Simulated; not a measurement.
A periodic structure is given below.

```cif
data_structure
_symmetry_space_group_name_H-M 'P 1'
_symmetry_Int_Tables_number 1
_cell_length_a 3.9872
_cell_length_b 3.9872
_cell_length_c 3.9872
_cell_angle_alpha 90.000
_cell_angle_beta 90.000
_cell_angle_gamma 90.000
_cell_volume 63.39
loop_
_atom_site_label
_atom_site_type_symbol
_atom_site_fract_x
_atom_site_fract_y
_atom_site_fract_z
_atom_site_occupancy
Al1 Al 0.00000 0.00000 0.00000 1
Al2 Al 0.00000 0.50000 0.50000 1
Al3 Al 0.50000 0.00000 0.50000 1
Al4 Al 0.50000 0.50000 0.00000 1
```

Before looking at a picture, describe the arrangement of atoms.

Answer. The element is aluminium. Space group: Fm-3m (No. 225). Lattice: face-centred cubic. This arrangement goes by the name face-centred cubic (Cu type). The cell holds four atoms. The neighbours of Al are twelve Al in a cuboctahedral arrangement at 2.82 Å. The bonds build a three-dimensional framework.

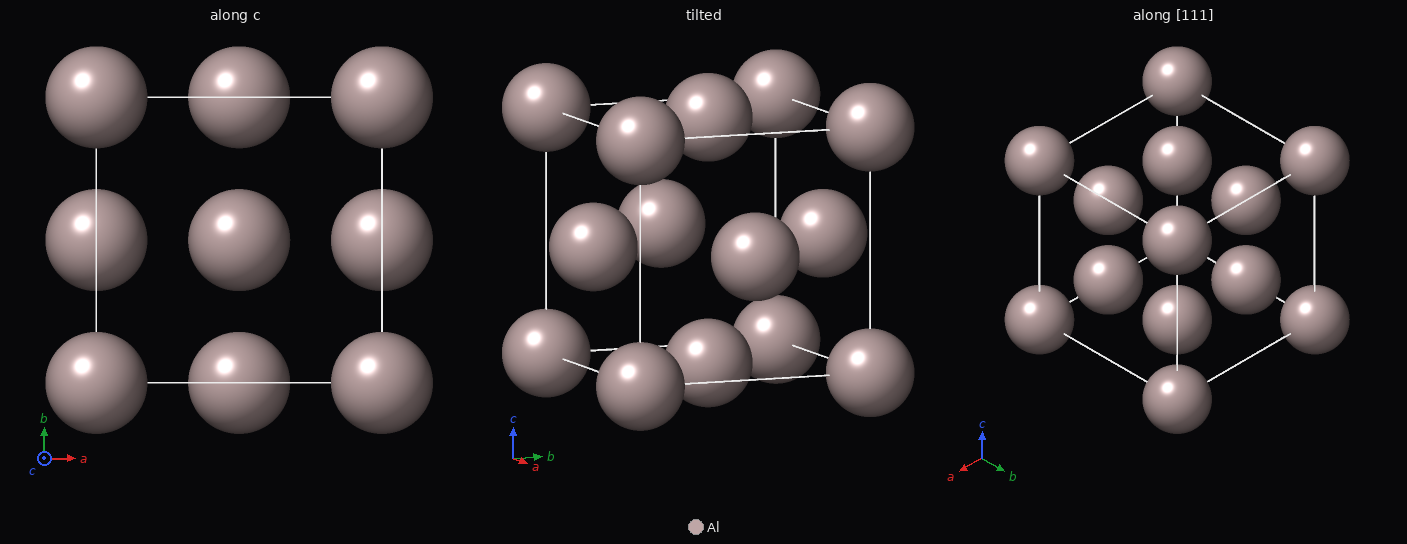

We look at a spheres-only model of the crystal along the c axis, slightly off an axis and along [111]. The frame is the conventional unit cell; atoms at its boundary are shown with their periodic copies.

The cell started as a structure as deposited in the Crystallography Open Database. The cell was then strained or its atoms displaced on purpose. An electronic-structure calculation with the program was run on it.

The PBE single point behind this took 1.1 s of wall time on one thread of Intel Xeon Platinum 8488C (Sapphire Rapids), with a peak memory of 0.34 GiB. Command: `dft run input.yaml --threads 1 --pin off --max-ram 2560MiB --backend cpu --events-out ev --progress --plain --runs-dir out`. The host was shared, and the program was a development build.
